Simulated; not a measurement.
System: zincblende GaN, space group F-43m, 2 atoms in the primitive cell, relaxed with r2SCAN; cubic a = 4.498 Å. Starting point: PBE, built-in PAW set, no spin polarisation, no spin-orbit coupling, 6×6×6 k mesh, 420 eV cutoff, fixed occupations. Many-body step: G0W0 with empty bands 85, screening cutoff 140 eV and frequency treatment contour deformation.

In PBE the smallest gap over these k points is 1.75 eV, with direct gaps of 1.75 eV at Γ, 5.65 eV at L and 6.08 eV at X.

### What does G0W0 give?

Over the k points that were corrected, the smallest gap goes from 1.75 eV in PBE (direct at Γ) to 2.86 eV in G0W0 (direct at Γ), a change of +1.11 eV (+63 %). Counted from the valence top, the lowest empty level moves by +1.11 eV at Γ, +1.22 eV at L and +0.78 eV at X; over the 8 points that were corrected the shifts run from +0.78 to +1.32 eV: a spread of 0.54 eV on a mean of 1.11 eV, so one scissor shift doesn't describe this level. Only two empty levels a point were corrected, so a higher one could drop under them. The top filled level also moves against the valence top, by −0.23 eV at X. Down to 3.7 eV under the top, the filled levels drop by about 0.08 eV more for each eV of depth, so the valence band is stretched by about 8 %.

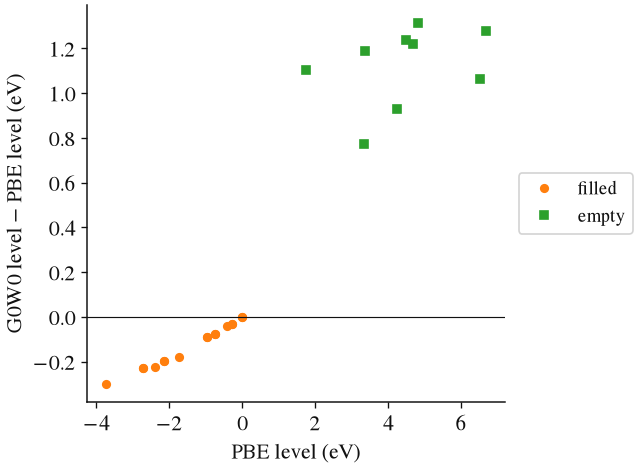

Change of each level from PBE to G0W0 against its PBE energy, both sets counted from their own valence top.

| k point | PBE direct gap (eV) | G0W0 direct gap (eV) |
| --- | --- | --- |
| Γ | 1.75 | 2.86 |
| L | 5.65 | 6.96 |
| X | 6.08 | 7.08 |

The filled d shell of Ga makes such GW gaps lie low. The k mesh is thin for GW. The usual form of GaN is wurtzite. Bands, cutoffs and mesh are finite, so these values aren't at the basis limit.

Time and hardware: the run behind this (2 atoms in its input) took 23 s on 2 threads of Intel Xeon Platinum 8259CL (Skylake/Cascade Lake), with a peak memory of 0.38 GiB. The command was `dft run input.yaml --threads 2 --pin off --max-ram 3686MiB --backend cpu --events-out ev --progress --plain --runs-dir out`. The host was shared, so the time is rough. The program was a development build.
